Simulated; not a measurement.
Given this structure:

```
Al Cu
1.0
     4.05673    0.00000    0.00000
    -2.02836    3.51323    0.00000
     0.00000    0.00000    4.94069
Al Cu
3 2
Cartesian
  0.0000 0.0000 0.0000
  0.0000 2.3422 1.7400
  2.0284 1.1711 3.2007
  0.0000 2.3422 4.1564
  2.0284 1.1711 0.7843
```

> Characterise the structure given above.

The solid is Al3Cu2. The lattice is primitive hexagonal and the space group P-3m1 (No. 164). With Z = 1, the cell contains 3 Al, 2 Cu. Counting atoms within bonding range gives coordination numbers of Al 6 to 8 (mean 7.3) and Cu 8. Some metal-metal contacts may not be counted.

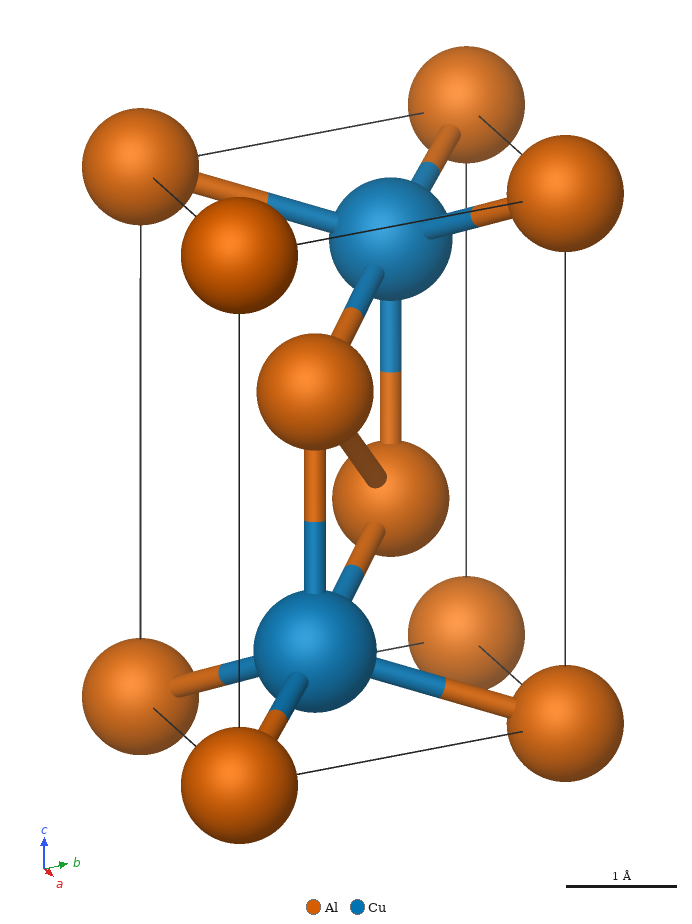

This ball-and-stick model is shown slightly off an axis. The outline marks the conventional unit cell. Colours: aluminium orange, copper blue.

The structure comes from a structure listed in the Materials Project. It was relaxed at fixed volume with DFT PBE, scalar-relativistic, plane waves, PAW.

At this level of theory the cell isn't at rest (compressed, at 7 GPa), so its distances can differ from those at equilibrium, the more so the softer the solid.

Run time: the PBE fixed-volume relaxation behind this (5 atoms in its input) took 29 s of wall time on one thread of Intel Xeon 6975P-C (Granite Rapids), with a peak memory of 0.56 GiB. The host was shared, so the time is rough. The program was a development build.
